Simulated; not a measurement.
System: RhPb.

The calculation's input:

```
crystal:
  lattice:
    - [5.6472261172, 0.0, 0.0]
    - [-2.8236130586, 4.8906412784, 0.0]
    - [0.0, 0.0, 4.4142110726]
  atoms:
    - { symbol: Rh, position: [0.5, 0.0, 0.0] }
    - { symbol: Rh, position: [0.5, 0.5, 0.0] }
    - { symbol: Rh, position: [0.0, 0.5, 0.0] }
    - { symbol: Pb, position: [0.3333333333, 0.6666666667, 0.5] }
    - { symbol: Pb, position: [0.6666666667, 0.3333333333, 0.5] }
    - { symbol: Pb, position: [0.0, 0.0, 0.0] }
basis:
  ecutwfc: 500
kpoints:
  mp_grid: { grid: [6, 6, 8] }
hamiltonian:
  xc: r2scan
scf:
  occupations: { method: gaussian, width: 0.1 }
output:
  forces: true
  stress: true
  eigenvalues: true
  write_density: true
  write_potential: true
  elf: true
  volumetric_format: npy
relax:
  adjacent_minimum: "off"
  f_tol: 0.01
  max_steps: 30
  cell: { stress_tol: 0.1, fix: [volume] }
```

Command:

```sh
dft run input.yaml --threads 1 --pin off --max-ram 2560MiB --backend cpu --events-out ev --progress --plain --runs-dir out
```

Below, planes, directions and counts refer to the conventional cell (a = 5.65 Å, b = 5.65 Å, c = 4.41 Å, α = 90.00°, β = 90.00°, γ = 120.00°).

The fields are those of the relaxed geometry.

Space group P6/mmm; changed on purpose from its base cell (volume × 0.97, shape and atoms relaxed); computed pressure about 4 GPa in this cell; computed without spin polarisation.

All numbers below come from an electronic-structure code, DFT r2SCAN, scalar-relativistic, plane waves, PAW.

What will maps of the valence pseudo-density and electron localisation function show?

Answer. Rh–Pb (2.82 Å): the density is about 0.32 e/Å³ at the midpoint; the ELF is about 0.30 at the midpoint: no localised pair shows between them.

Does the calculation give a band gap?

Answer. It has no gap at the Fermi level at this level of theory.

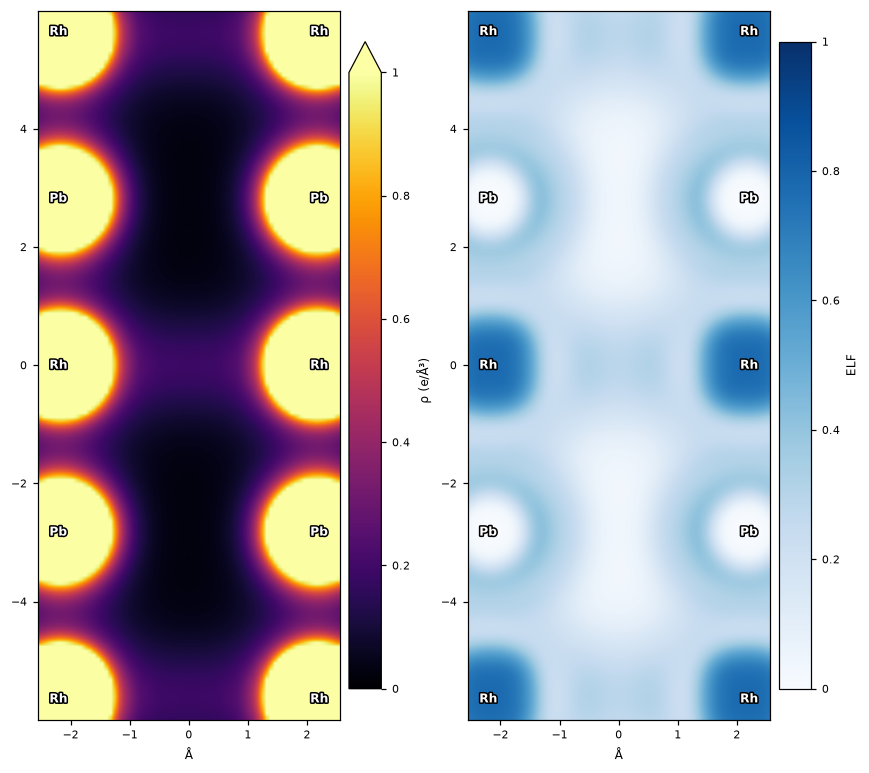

Computed valence pseudo-density and electron localisation function on the (11̄0) plane of the conventional cell, in this order. 

The density is the valence pseudo-density of a PAW calculation; it isn't the true density close to the nuclei.

Run time: a run of the r2SCAN fixed-volume relaxation behind this (6 atoms in its input) took 74 s on one thread of Arm Neoverse V1, with a peak memory of 0.82 GiB. The host was shared, so the time is rough. The program was a development build.
